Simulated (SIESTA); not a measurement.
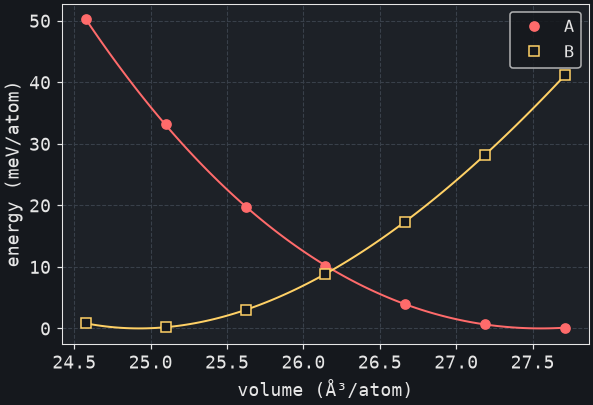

Plotted: energy against volume, with one curve for each functional, for In (space group I4/mmm). The labels are replaced by letters. In alphabetical order the cases are: LDA; PBE.

Computed with SIESTA 5.4.2: DFT in numerical atomic orbitals with pseudopotentials, no spin polarisation; energies at scaled volumes of the given cell, shape and fractions fixed, counted from the fit's minimum, third-order Birch-Murnaghan fit. All runs: no spin polarisation.

```tsv
setting	value
k mesh	11×11×11
occupations	Fermi–Dirac
smearing width	0.05 eV
potentials	PseudoDojo 0.4 standard, converted to PSML, two zetas on semicore shells
```

Question: Which letter stands for which functional?

Answer: A: PBE; B: LDA.

Keep in mind: mulliken charges mean little with such far-reaching orbitals; the atomic fractions, and in a volume scan the shape, are frozen while scaling, which makes layered, chain and framework solids too stiff.

Timing: 16 timed runs behind this took 32 s to 8.8 min of wall time each (median 59 s), on one thread of Arm Neoverse V2 or Intel Xeon Platinum 8259CL (Skylake/Cascade Lake). The hosts were shared with other jobs, which can slow a run.
